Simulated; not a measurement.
A periodic structure is given below.

```cif
data_structure
_symmetry_space_group_name_H-M 'P 1'
_symmetry_Int_Tables_number 1
_cell_length_a 3.9181
_cell_length_b 3.9181
_cell_length_c 3.9360
_cell_angle_alpha 90.000
_cell_angle_beta 90.000
_cell_angle_gamma 90.000
_cell_volume 60.42
loop_
_atom_site_label
_atom_site_type_symbol
_atom_site_fract_x
_atom_site_fract_y
_atom_site_fract_z
_atom_site_occupancy
Ba1 Ba 0.00000 0.00000 0.00000 1
Ti1 Ti 0.50000 0.50000 0.50000 1
O1 O 0.50000 0.50000 0.00000 1
O2 O 0.50000 0.00000 0.50000 1
O3 O 0.00000 0.50000 0.50000 1
```

Question: What does this file describe?

Answer: This is BaTiO₃. Strictly the space group is P4/mmm (No. 123, within 0.01 Å). It is a distorted form of a primitive cubic structure, space group Pm-3m (No. 221) within 0.25 Å: cubic perovskite. Cell content: 1 Ba, 1 Ti, 3 O, that is 1 formula unit. The polyhedra are TiO6 octahedra; they share corners. Ba is coordinated by twelve O in a cuboctahedral arrangement at 2.77 to 2.78 Å. Around each Ti lie six O in an octahedral arrangement at 1.96 to 1.97 Å. The coordination shell of O holds four Ba and two Ti in a distorted octahedral arrangement (2.77 to 2.78 Å to Ba, 1.96 to 1.97 Å to Ti). The bonds build a three-dimensional framework.

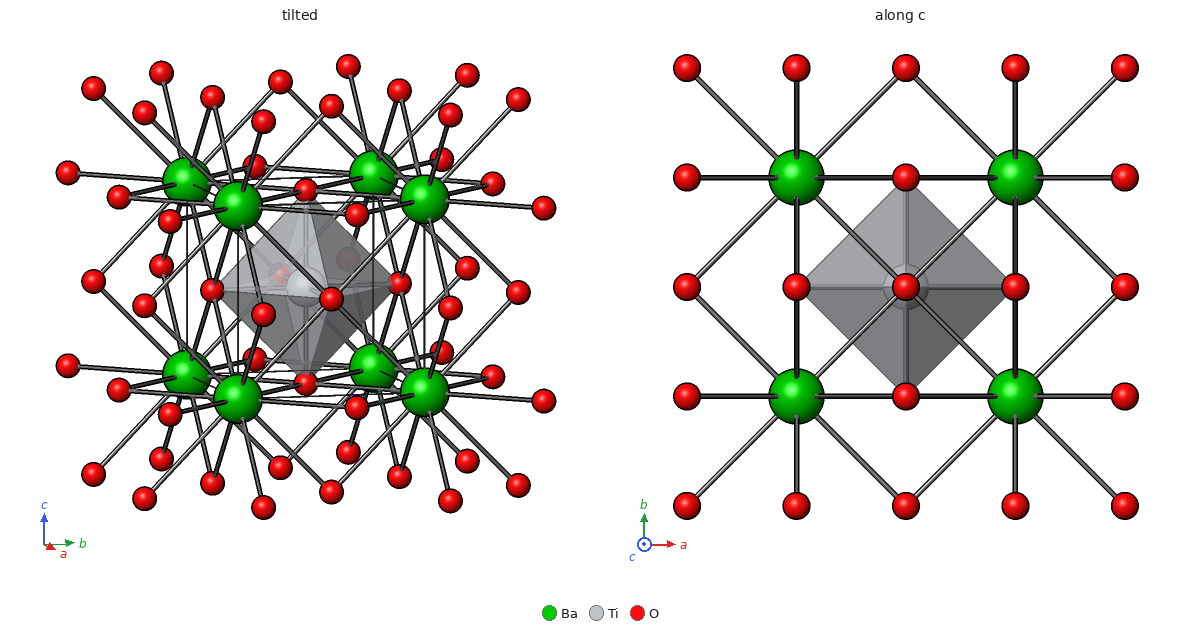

Figure: polyhedral view slightly off an axis and along the c axis. The wireframe shows the unit cell. Some atoms of the next cells are drawn as well.

Origin of the cell: a structure as deposited in the Crystallography Open Database. The cell was then strained or its atoms displaced on purpose. The program was used for an electronic-structure calculation on it.

At this level of theory the cell isn't at rest (compressed, at 14 GPa), so its distances can differ from those at equilibrium, the more so the softer the solid.

Time and hardware: the run behind this (5 atoms in its input) took 7 s on 2 threads of Arm Neoverse N1, with a peak memory of 0.46 GiB. Command: `dft run input.yaml --threads 2 --pin off --max-ram 6144MiB --backend cpu --events-out ev --progress --plain --runs-dir out`. The host was shared with other jobs. The program was a development build.
